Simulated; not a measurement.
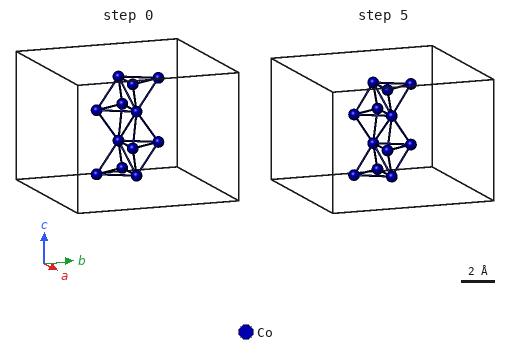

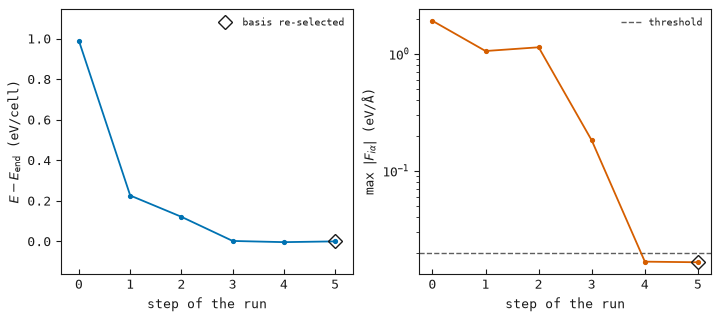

First and last geometry of a relaxation of a wire of composition Co, with the history of the run. A ball-and-stick model of the 2 repeat of the cell, with the vacuum cut short, seen slightly off an axis.

Case: wire along [0 0 1], 6 atoms a period.

The calculation used an electronic-structure code, DFT PBE, scalar-relativistic, plane waves, PAW. Settings: plane-wave cutoff 420 eV; k-point mesh 1 × 1 × 8; occupations gaussian; smearing width 0.05 eV; collinear spin; cell relaxed at fixed a, b, alpha, beta, gamma; force threshold 0.02 eV/Å; at most 45 steps.

Read the history and describe the run.

Answer. It converged. The largest moves relative to the structure's centre, 0.15 Å, are those of Co atoms. Along the periodic axis the drawn cell goes c 8.066 → 7.632 Å (−5.4 %). Among the contacts that change: Co–Co 2.494 → 2.274 Å, Co–Co 2.478 → 2.299 Å, Co–Co 2.494 → 2.364 Å, Co–Co 2.478 → 2.416 Å. Bond angles that change, for instance: Co–Co–Co 108.9° → 112.2°, Co–Co–Co 59.8° → 62.4°. Over 4 accepted moves (5 points after the start) the energy falls by 0.989 eV per cell of the calculation. The largest force component goes from 1.9 to 0.017 eV/Å. The SCF was repeated once at an unchanged geometry on a basis and grid sized afresh for the cell, which shifted the energy by 3.8 meV per cell of the calculation at most. Cost: 2 min on 4 threads of Intel(R) Xeon(R) Platinum 8259CL CPU @ 2.50GHz (Skylake/Cascade Lake), on a shared host, peak memory 1.5 GiB.

```
step  E − E(0), meV/atom  largest force component, eV/Å                      note
   0                0.00                         1.9181                          
   1             -127.10                         1.0585                          
   2             -144.63                         1.1393                          
   3             -164.47                         0.1820                          
   4             -165.44                         0.0167                          
   5             -164.81                         0.0165  same geometry, new basis
```

Limits of the set-up: the k-point mesh may be coarse for a cell with partly filled bands.
